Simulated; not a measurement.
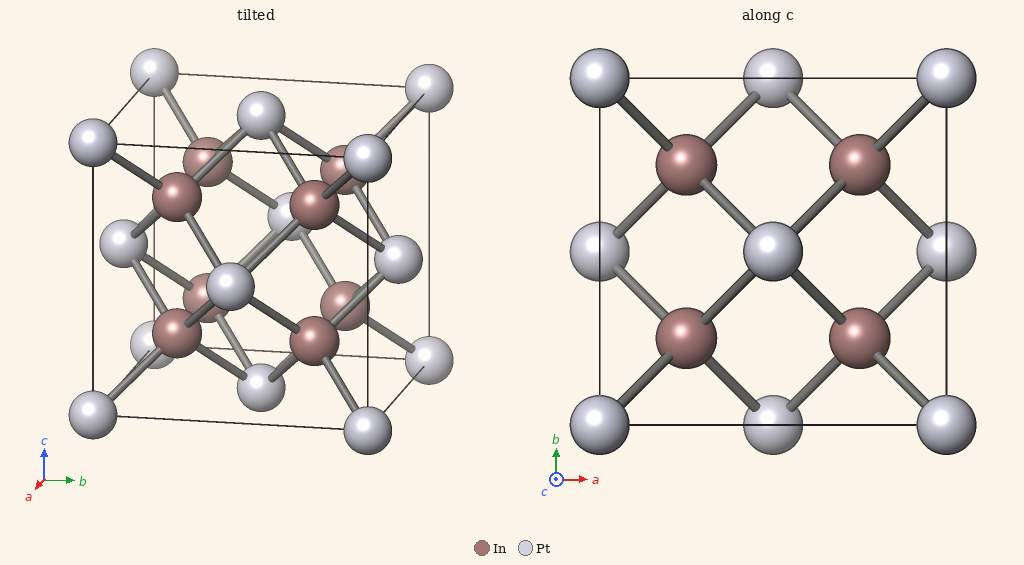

An orthographic ball-and-stick view of the structure, slightly off an axis and along the c axis. The conventional unit cell is outlined; an atom on or near a face, edge or corner is repeated at each equivalent position.

Size of the cell: a = 6.625 Å, b = 6.625 Å, c = 6.625 Å, α = 90.00°, β = 90.00°, γ = 90.00°.

Treated as bonds: In–Pt up to 3.21 Å (cut-off distances).

**What ratio of elements does the structure have?**

In2Pt. The cell holds 8 In, 4 Pt, counting shared atoms by their share.

**Which of the Bravais lattices applies?**

Face-centred cubic.

**Which space group does it belong to?**

Fm-3m (No. 225), with In on 8c and Pt on 4a.

**What does the coordination shell of In look like?**

Each In has four Pt in a tetrahedral arrangement at about 2.9 Å.

Source of the structure: a structure as deposited in the Crystallography Open Database. The cell was then strained or its atoms displaced on purpose. It went into a calculation with the program.

At this level of theory the cell isn't at rest (stretched, at -5 GPa), so its distances can differ from those at equilibrium, the more so the softer the solid.

Timing: the PBE single point behind this (3 atoms in its input) needed 13 s on one thread (processor not recorded). The program was a development build.
